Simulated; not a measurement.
System: CaPtO3, space group Cmcm, 10 atoms in the cell, a database entry, rescaled.

```cif
data_structure
_symmetry_space_group_name_H-M 'Cmcm'
_symmetry_Int_Tables_number 63
_cell_length_a 3.1122
_cell_length_b 9.8772
_cell_length_c 7.3201
_cell_angle_alpha 90.000
_cell_angle_beta 90.000
_cell_angle_gamma 90.000
_cell_volume 225.02
loop_
_atom_site_label
_atom_site_type_symbol
_atom_site_symmetry_multiplicity
_atom_site_Wyckoff_symbol
_atom_site_fract_x
_atom_site_fract_y
_atom_site_fract_z
_atom_site_occupancy
O1 O 4 c 0.00000 0.91600 0.25000 1
Ca1 Ca 4 c 0.50000 0.75080 0.25000 1
O2 O 8 f 0.00000 0.62450 0.04470 1
Pt1 Pt 4 a 0.00000 0.00000 0.00000 1
```

Computed with an electronic-structure code: DFT with PBE, PAW plane waves, no spin polarisation, 9×9×4 k mesh, Fermi-Dirac smearing of 0.085 eV.

Predict the main features of the band structure. The path is Γ–Y–C0–Σ0–Γ–Z–A0–E0–T–Y–Γ.

The material is gapped. The gap along this path is 1.52 eV and indirect, from the valence-band top at C0 to the conduction-band bottom at Y; the smallest direct gap is 1.60 eV, between Y and C0. The top valence level at C0 is a single band, not degenerate (spin aside). The top valence band spans 0.7 eV and the lowest conduction band 1.0 eV. The direct gaps are 1.98 eV at E0, 1.66 eV at Y and 2.08 eV at Γ.

The atoms aren't at rest in this cell (largest force 1.1 eV/Å), so the relaxed material can differ. The cell is at 11 GPa in this functional. Spin-orbit coupling is left out, which matters for Pt.

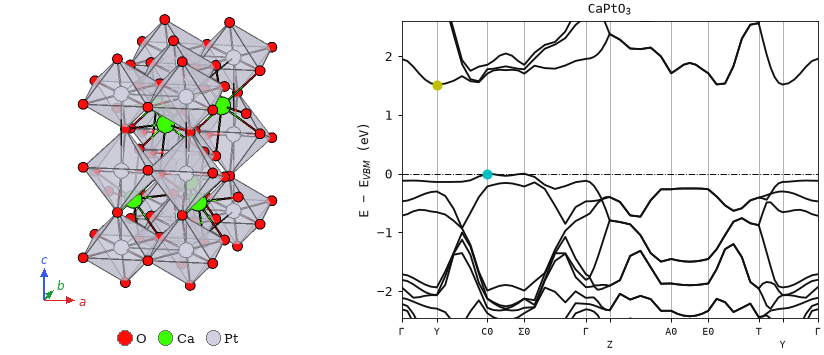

Band structure, beside the structure. Energies are counted from the top of the valence band. The path runs straight from each named point to the next. The path has few k points, so lines between them are rough.

Time and hardware: the run behind this (10 atoms in its input) needed 91 s (wall time) on one thread (processor not recorded). The program was a development build.
